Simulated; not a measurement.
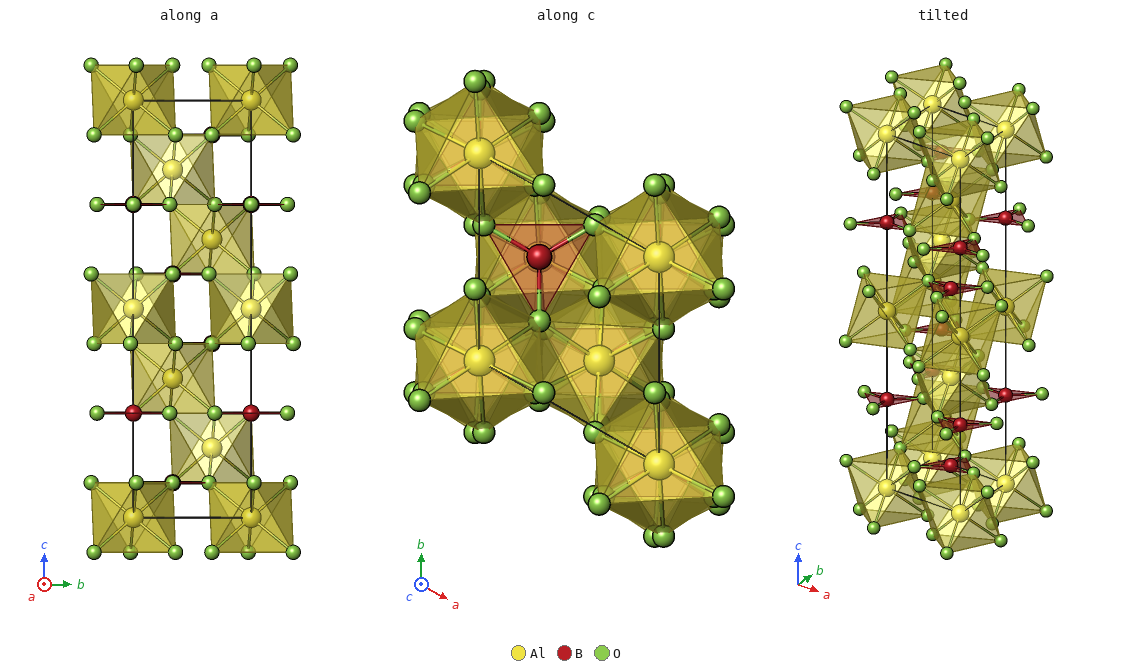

Polyhedral drawing of the structure, looking along the a axis, along the c axis and slightly off an axis. Thin lines show the conventional unit cell, with boundary atoms drawn in all their periodic places. Some neighbours outside the box are added.

Sticks mark Al–O up to 2.43 Å, B–O up to 1.74 Å (cut-off distances).

The composition is AlBO3.

To which atoms is each Al bonded?

Each Al has six O in an octahedral arrangement.

What are the neighbours of B?

Three O in a trigonal planar arrangement.

Name the polyhedra and say how they connect.

The polyhedra are AlO6 octahedra and BO3 triangles; they share corners.

Starting structure: a structure listed in the Materials Project. Cell shown after relaxation with DFT, PBEsol, plane waves, PAW.

The PBEsol relaxation behind this (10 atoms in its input) needed 7.6 s (wall time) on 4 threads of Arm Neoverse V2, with a peak memory of 0.44 GiB. The host was shared, so the time is rough. The program was a development build.
